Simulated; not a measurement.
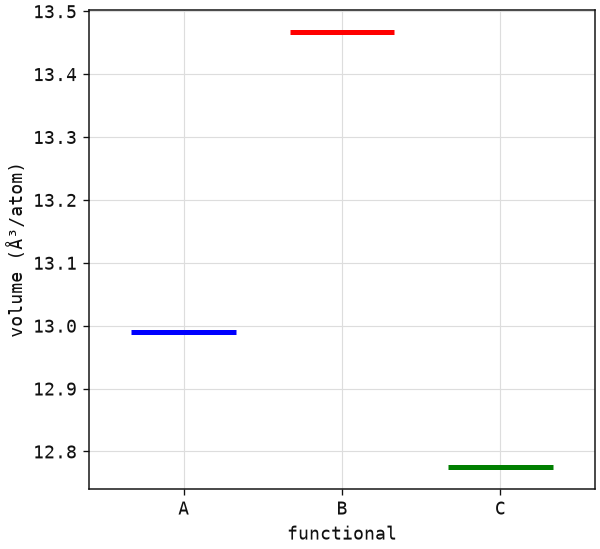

The picture above shows the volume by functional for Si₂Ni, space group Fm-3m (No. 225). The labels are replaced by letters. In alphabetical order the cases are: LDA; PBE; PBE+D3(BJ).

Cell as given: a = 3.823 Å, b = 3.823 Å, c = 3.823 Å, α = 60.00°, β = 60.00°, γ = 60.00°; 3 atoms.

Computed with an electronic-structure code: volume and cell lengths of one structure relaxed by several density functionals; plane waves with PAW datasets, Γ-centred k mesh. All runs: no spin polarisation.

- occupations: Gaussian
- smearing width: 0.1 eV

The space group named is that of the starting cell.

Which letter stands for which functional?

A: PBE+D3(BJ) (13.0 Å³/atom); B: PBE (13.5 Å³/atom); C: LDA (12.8 Å³/atom).

Limits of the calculation: no spin polarisation, a magnetic state may lie lower.

Timing: 3 of the runs behind this (inputs of 3 atoms) took 11 to 19 s of wall time each, on one thread of Arm Neoverse V2 or Intel Xeon 6975P-C (Granite Rapids). The hosts were shared, and the program was a development build.
